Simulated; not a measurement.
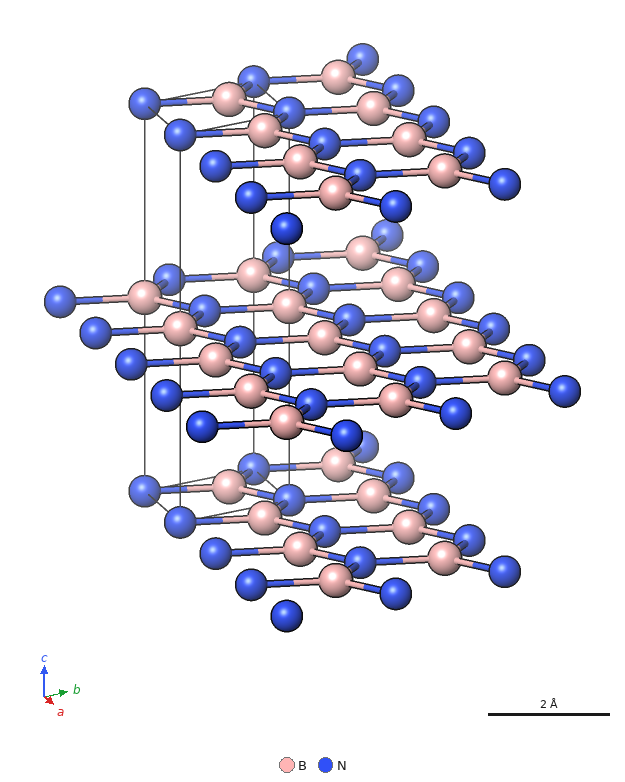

The structure as given in the input (ball-and-stick view of the cell of the calculation, repeated 4 × 2 × 1, seen slightly off an axis; bonded neighbours outside the cell are drawn too). Near neighbours in the crystal (not all of them lie inside the picture): B has 3 N at 1.45 Å; N has 3 B at 1.45 Å.

# Run report: BN, band-structure calculation

The run: band-structure calculation of BN (P-6m2, 4 atoms in the cell). Method and program: DFT PBE+D3(BJ), scalar-relativistic, plane waves, PAW, no spin polarisation.

The structure derives from an entry of the Crystallography Open Database. Figures and captions count atoms from 1; the log counts them from 0 in places.

Output:
```
scf.n_extra_bands = 10 over 8 filled bands (N_el = 16.0): the run solves 18 bands
Engine: dft, aarch64-unknown-linux-gnu
Pseudopotentials: kind: paw
Pseudopotential: B, paw, valence charge 3, recommended cutoff 420 eV (normal), B.paw
Pseudopotential: N, paw, valence charge 5, recommended cutoff 420 eV (normal), N.paw
Functional definition: PBE
  parameter kappa = 0.804
  parameter beta = 0.06672455060314922
  exchange = pbe_x(kappa = kappa, mu = beta*pi^2/3)
  correlation = pbe_c(beta = beta)
Crystal: 4 atoms, lattice volume = 35.884 Å³
Basis set: ecut = 420 eV, 713 PW (Γ), exchange–correlation on 36×36×90 points (8 copies of the dense FFT grid, shifted against one another)
Bands: 18, of which v1, the nominal top of the filled ones, is band 8 counted from 1 (7 counted from 0)
Symmetry: 12 space group operations
Space group: P-6m2 (ITA 187), of the structure as read, at distance tolerance 3.3e-5 Å
k-points: 57 of 576 (time reversal used)
Non-local potential: B, projectors of the file, l = 0: 2, l = 1: 2, l = 2: 1
Non-local potential: N, projectors of the file, l = 0: 2, l = 1: 2, l = 2: 1
PAW form: soft (Blöchl's): semilocal exchange-correlation on the pseudo side does not see the compensation charge
PAW one-centre angular grid: B, 110 points (default); XC on 64 Gauss nodes
PAW one-centre angular grid: N, 110 points (default); XC on 64 Gauss nodes
Initial density: superposition of atomic densities (neutral atoms: chi_scale 0, normalization atom), corrected by the library's trained network
Initial wavefunctions: pseudopotential atomic-orbital guess
Functional: x = pbe(κ = 0.804, μ = 0.2195149727645171), c = pbe(β = 0.06672455060314922)
SCF iter   1: F=—  HF=-1085.371405 eV  |F-HF|=—  |Δ(HF+E_count)|=         —  Δρ=1.69e-3  dr2=4.29e-4  ethr=1.77e-3  ⟨swp⟩=5.5  Hψ=4893  notcnv=0  defer=23
preconditioner: auto → none  [insulator: Δε(μ)=4.375 eV  Ē_g=19.940 eV  σ=0.020 eV  W_gap=1.00  n_scr=4 (ndim 8)  ℏωp=24.8 eV  f_vac=0.000  D(μ)=0.00/eV (n_scr^D=0)  ε∞_Penn≈2.5]
SCF iter   2: F=—  HF=-1085.373190 eV  |F-HF|=—  |Δ(HF+E_count)|=   1.79e-3  Δρ=8.89e-4  dr2=1.13e-4  ethr=2.68e-6  ⟨swp⟩=2.0  Hψ=2260  notcnv=0  defer=191
SCF iter   3: F=—  HF=-1085.373590 eV  |F-HF|=—  |Δ(HF+E_count)|=   4.00e-4  Δρ=1.35e-4  dr2=9.03e-6  ethr=7.04e-7  ⟨swp⟩=2.0  Hψ=1622  notcnv=0  defer=191
SCF iter   4: F=—  HF=-1085.373584 eV  |F-HF|=—  |Δ(HF+E_count)|=   5.28e-6  Δρ=4.75e-5  dr2=2.09e-6  ethr=5.64e-8  ⟨swp⟩=2.2  Hψ=1185  notcnv=0  defer=191
iter 5 did not close the SCF: its close was put off for the readings that it lacked (scf_convergence_deferred on its scf_iter line)
SCF iter   5: F=-1085.373583 eV  HF=-1085.373583 eV  |F-HF|=2.10e-8  |Δ(HF+E_count)|=   1.01e-6  Δρ=1.03e-5  dr2=7.36e-8  ethr=1.31e-8  ⟨swp⟩=2.5  Hψ=1168  notcnv=0  defer=191
SCF iter   6: F=-1085.373583 eV  HF=-1085.373583 eV  |F-HF|=1.98e-9  |Δ(HF+E_count)|=   9.45e-9  Δρ=5.48e-6  dr2=4.69e-9  ethr=4.60e-10  ⟨swp⟩=8.9  Hψ=5545  notcnv=0
SCF 1 converged in 6 iterations: F = -1085.373583 eV  dr2 = 4.69e-9
  greatest PAW one-centre occupation: 0.797 electrons in one spin orbital (limit 2), on the N atom at site 2 (counted from 0), in its partial waves of l = 0
NSCF: frozen V_eff on 129 k-points
NSCF: frozen V_eff on 148 k-points
SCF converged after 6 iterations
Free energy (F): -1085.373583 eV
Harris-Foulkes:  -1085.373583 eV  (|F-HF|=1.98e-9)
Internal energy: -1085.373583 eV  (E = F + TS)
E sigma→0 (E₀):  -1085.373583 eV
Fermi energy:    7.032544 eV
--- Per-component energies (eV) ---
  E_band       = -37.089360
  E_kinetic    = 366.640290
  E_local      = -685.748240  (includes V_loc(G=0)·N_el)
  E_nonlocal   = 115.602869
  E_hartree    = 220.417474
  E_xc         = -184.384607
  E_vxc        = -228.762921  (∫ρ·V_xc dr)
  E_paw        = -413.610050  (= ΣΔE_a)
  E_vpaw       = -45.656133  (= ΣTr[D̂ρ^β])
  E_aug_tail   = 0.000200  (compensation charges beyond the density's cutoff)
  E_ewald      = -503.723063
  E_disp       = -0.568456  (pairwise vdW)
  E_smearing   = -0.000000  (= −TS)
  E_closure    = 0.000000  (closes the sum)
  Σ components = -1085.373583   (vs F -1085.373583, Δ=0.00e0)
--- Forces (eV/Å), atoms counted from 1 ---
  atom   1  B     -0.00000000     0.00000000     0.00000000
  atom   2  B     -0.00000000     0.00000000     0.00000000
  atom   3  N      0.00000000    -0.00000000     0.00000000
  atom   4  N      0.00000000    -0.00000000     0.00000000
  max |Σ_I F_I| component: 1.05e-15 eV/Å
--- Stress (GPa, compression-positive) ---
       -0.009756      -0.000000      -0.000000
       -0.000000      -0.009756       0.000000
       -0.000000       0.000000      -0.039775
  P = ⅓ Tr σ = -0.0198 GPa (-0.198 kbar)
--- Band table (eV; the first three rows and the last of 57) ---
  k-point 0: bands = ["-13.0026", "-12.6780", "-1.4284", "0.7488", "3.4213", "3.4213", "3.5346", "3.5346", "10.0788", "15.1182", "16.3459", "16.3459", "16.4757", "16.4757", "17.0515", "17.8978", "19.5381", "21.4110"]
  k-point 1: bands = ["-12.9632", "-12.7222", "-1.1640", "0.3552", "3.4223", "3.4223", "3.5347", "3.5347", "10.7861", "14.2465", "16.3530", "16.3530", "16.4679", "16.4679", "17.3066", "17.8276", "19.6731", "20.8465"]
  k-point 2: bands = ["-12.8978", "-12.7928", "-0.5122", "-0.4189", "3.4226", "3.4226", "3.5339", "3.5339", "12.4434", "12.4787", "16.3613", "16.3613", "16.4587", "16.4587", "17.6123", "17.6388", "20.0270", "20.1760"]
  k-point 56: bands = ["-9.2387", "-9.1266", "-3.1369", "-3.0364", "-2.4024", "-2.3020", "4.7389", "4.8535", "9.3972", "9.4726", "16.2759", "16.9000", "18.7159", "20.3009", "20.9391", "21.0201", "22.6623", "22.9169"]
--- Löwdin populations: 4 sites ---
  site symbol       q [e]
     0      B      2.6109
     1      B      2.6048
     2      N      5.3321
     3      N      5.3384
  spilling = 0.007111 (of n_electrons = 16.000000)
--- Bader charges: 4 sites ---
  site symbol  charge [e]  shift [e]
     0      B      2.2187     0.0005
     1      B      2.2185     0.0005
     2      N     -2.2150     0.0005
     3      N     -2.2221     0.0005
  estimated error of the sums over rays = 3.6e-4 e
```

File bader_charges.tsv:
```
# site	symbol	x_ang	y_ang	z_ang	partial_charge_e	electrons	volume_ang3	relative_density_drop	shared_charge_e	partial_wave_shift_e
# quadrature_error_electrons = 3.6e-4
0	B	0.0000	0.0000	3.2987	2.21865	2.78135	2.13	-	2.21865	0.00048
1	B	0.0000	1.4469	0.0000	2.21846	2.78154	2.21	-	2.21846	0.00048
2	N	0.0000	0.0000	0.0000	-2.21504	9.21504	15.72	-	-2.21504	0.00048
3	N	1.2531	0.7235	3.2987	-2.22207	9.22207	15.82	-	-2.22207	0.00048
```

File populations.tsv:
```
# site	symbol	l	j	q
# orbitals = lowdin
# n_electrons = 16.000000
# spilling = 0.007111
0	B	0_2S	-	0.626442
0	B	1_2P	-	1.984424
1	B	0_2S	-	0.625758
1	B	1_2P	-	1.979043
2	N	0_2S	-	1.151938
2	N	1_2P	-	4.180195
3	N	0_2S	-	1.151091
3	N	1_2P	-	4.187339
```

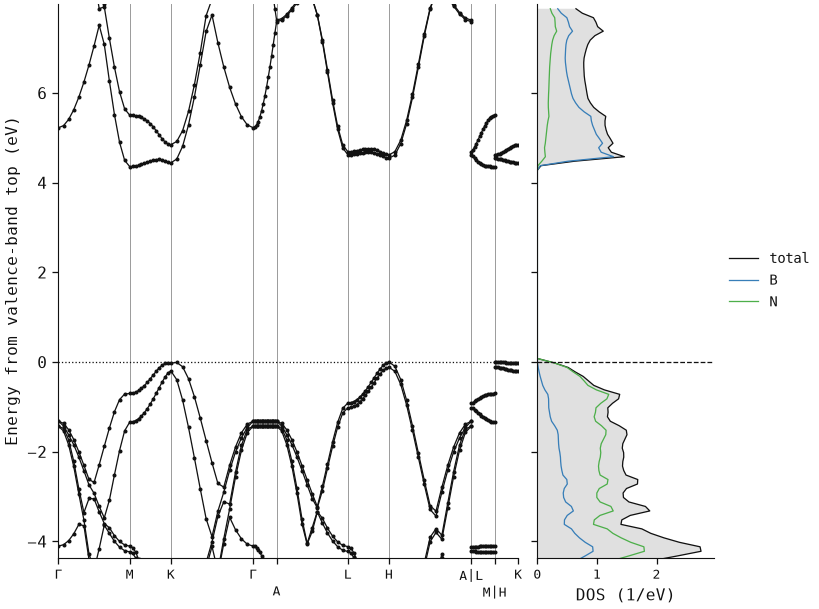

Band structure along Γ–M–K–Γ–A–L–H–A|L–M|H–K and density of states (projected on Löwdin-orthogonalised atomic shells), with energies from the valence-band top. There is a gap of 4.36 eV on this path, indirect, from H to M.

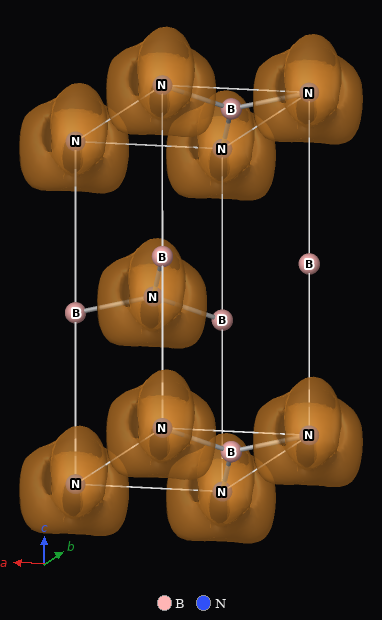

Isosurface of the ELF at 0.75 (orange), seen at an oblique angle. Only the valence region is drawn (cores and ρ < 0.01 e/Å³ removed). Sticks mark near contacts. The outline is the cell set on symmetry axes. Values along some short contacts: The fields are those of the smooth PAW valence density.

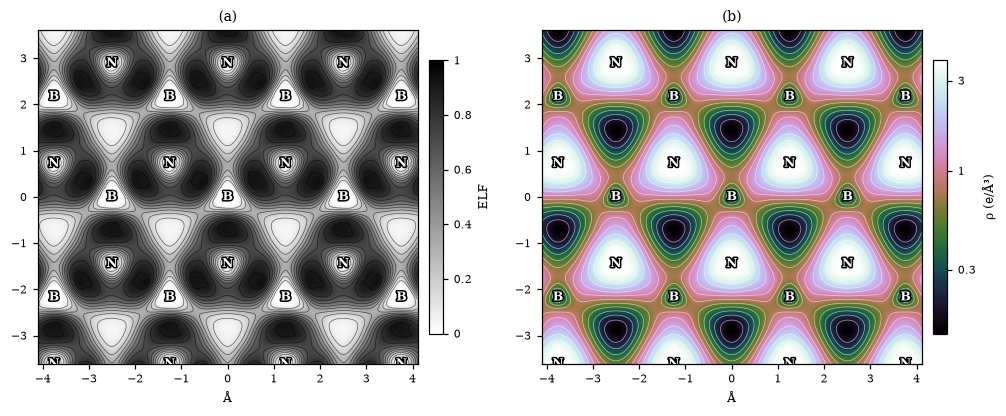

(a) ELF; (b) valence pseudo-density on the (001) plane of the conventional cell. The plane passes through B and N nuclei. B–N (1.45 Å): the density is about 1.8 e/Å³ at the midpoint; the ELF peaks at about 0.95 between the atoms (a polar covalent bond). Away from the nuclei the density in this plane falls to 0.14 e/Å³ at its lowest.

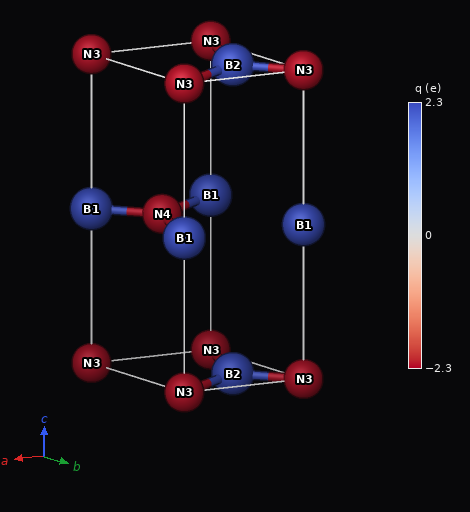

Bader charges, as the colour of each atom (ball-and-stick view of the cell of the calculation, seen at an oblique angle; atoms are numbered from 1 in the order of the input). By element: B +2.22 and N −2.22 to −2.21 e.

This output came from the following input.

Input file:
```yaml
crystal:
  lattice:
    - [2.5061232553, 0.0, 0.0]
    - [-1.2530616277, 2.1703664041, 0.0]
    - [0.0, 0.0, 6.5973567596]
  atoms:
    - { symbol: B, position: [0.0, 0.0, 0.5] }
    - { symbol: B, position: [0.3333333333, 0.6666666667, 0.0] }
    - { symbol: "N", position: [0.0, 0.0, 0.0] }
    - { symbol: "N", position: [0.6666666667, 0.3333333333, 0.5] }
basis:
  ecutwfc: 420
kpoints:
  mp_grid: { grid: [12, 12, 4] }
  band_path:
    path:
      - [[0.0, 0.0, 0.0], [0.5, 0.0, 0.0], [0.33333333, 0.33333333, 0.0], [0.0, 0.0, 0.0], [0.0, 0.0, 0.5], [0.5, 0.0, 0.5], [0.33333333, 0.33333333, 0.5], [0.0, 0.0, 0.5]]
      - [[0.5, 0.0, 0.5], [0.5, 0.0, 0.0]]
      - [[0.33333333, 0.33333333, 0.5], [0.33333333, 0.33333333, 0.0]]
    npoints: 14
hamiltonian:
  xc: pbe
  dispersion: d3bj
scf:
  occupations: { method: gaussian, width: 0.02 }
  n_extra_bands: 10
output:
  forces: true
  stress: true
  eigenvalues: true
  populations: true
  dos: { projected: true, de: 0.02, nscf_kmesh: { grid: [18, 18, 6] } }
  bader: true
  write_density: true
  write_potential: true
  elf: true
  volumetric_format: npy
```

Run as:
```bash
dft run input.yaml --threads 1 --pin off --max-ram 2560MiB --backend cpu --events-out ev --progress --plain --runs-dir out
```

Key numbers:

```csv
quantity,value
outcome,converged
space group (tolerance 0.01 Å),P-6m2 (187)
electrons treated,16
free energy,−1085.3736 eV
Fermi energy,7.033 eV
gap on the k-point mesh,4.36 eV
gap on the band path,4.36 eV
pressure,−0.02 GPa
largest force (length of the vector),under 0.001 eV/Å
hardware,"1 thread of Arm Neoverse V1, 24 GiB of memory available, shared host"
wall time,48 s
peak memory,0.33 GiB
```
